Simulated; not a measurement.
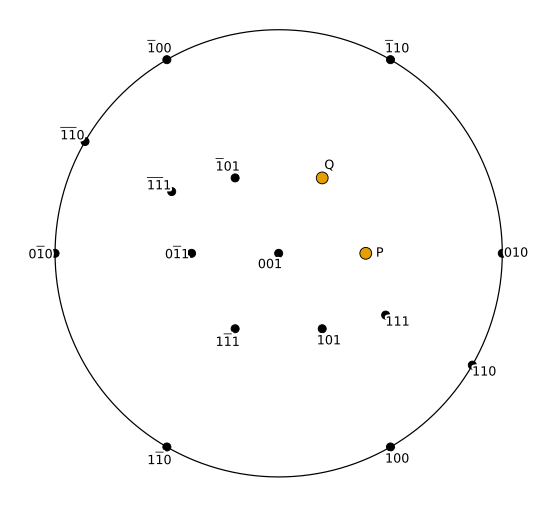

Crystal: Cs₂ThCl₆, coordinates from a relaxation at fixed volume with DFT r2SCAN, scalar-relativistic, plane waves, PAW. Stereographic projection of plane normals (upper hemisphere) centred on (0 0 1). Geometry calculated from the standardised cell; symmetry tolerance 0.002 Å.

a = 7.549 Å, b = 7.549 Å, c = 6.003 Å, α = 90.00°, β = 90.00°, γ = 120.00°.

**Index the poles marked P, Q.**

P is (0 1 1), in four indices (0 1 −1 1), 42.6° from the centre; Q is (−1 1 1), in four indices (−1 1 0 1), 42.6° from the centre.

**What is the angle between the normals of (−1 −1 0) and (0 −1 0), and what are their d_hkl = 1/|g|?**

30.0°; d = 3.775 Å and 6.538 Å.

Time and hardware: the r2SCAN fixed-volume relaxation behind this (9 atoms in its input) took 17 s (wall time) on 8 threads (processor not recorded). The program was a development build.
